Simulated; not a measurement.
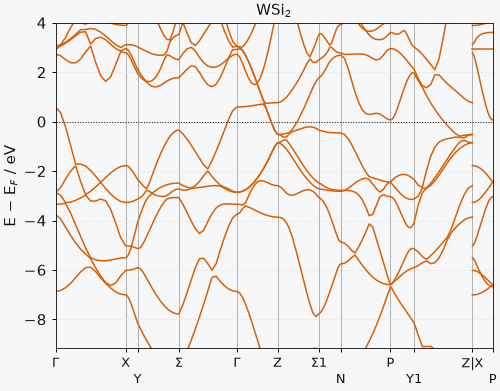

Band structure. Energies are counted from the Fermi level.

**Which Bravais lattice do the labels of the path belong to?**

A body-centred tetragonal lattice: the path Γ–X–Y–Σ–Γ–Z–Σ1–N–P–Y1–Z|X–P runs through the special points of its Brillouin zone.

Calculation on WSi2, space group I4/mmm (No. 139), 3 atoms in the primitive cell; a = 3.214 Å, c = 7.830 Å (tetragonal axes).

PBE, built-in PAW, no spin polarisation, no spin-orbit coupling, 12×12×12 k mesh, 420 eV cutoff, Fermi-Dirac smearing of 0.05 eV.

**Metal, semiconductor or insulator?**

A metal: 2 bands cross the Fermi level along this path.

**Which levels at X lie nearest to the Fermi level?**

At X the nearest levels lie 1.78 eV below and 2.79 eV above the Fermi level.

Spin-orbit coupling is left out, which matters for W. The cell is at 3 GPa in this functional. In reduced coordinates of the cell that was run, X is (0, 0, 0.5), Y is (−0.084, 0.084, 0.5), Σ is (−0.292, 0.292, 0.292), Z is (0.5, 0.5, −0.5), Σ1 is (0.292, 0.708, −0.292), N is (0, 0.5, 0), P is (0.25, 0.25, 0.25) and Y1 is (0.5, 0.5, −0.084).

The PBE band structure behind this (3 atoms in its input) took 4 s of wall time on 2 threads of Intel Xeon 6975P-C (Granite Rapids), with a peak memory of 0.43 GiB. Command: `dft run input.yaml --threads 2 --pin off --max-ram 5632MiB --backend cpu --events-out ev --progress --plain --runs-dir out`. The host was shared, so the time is rough. The program was a development build.
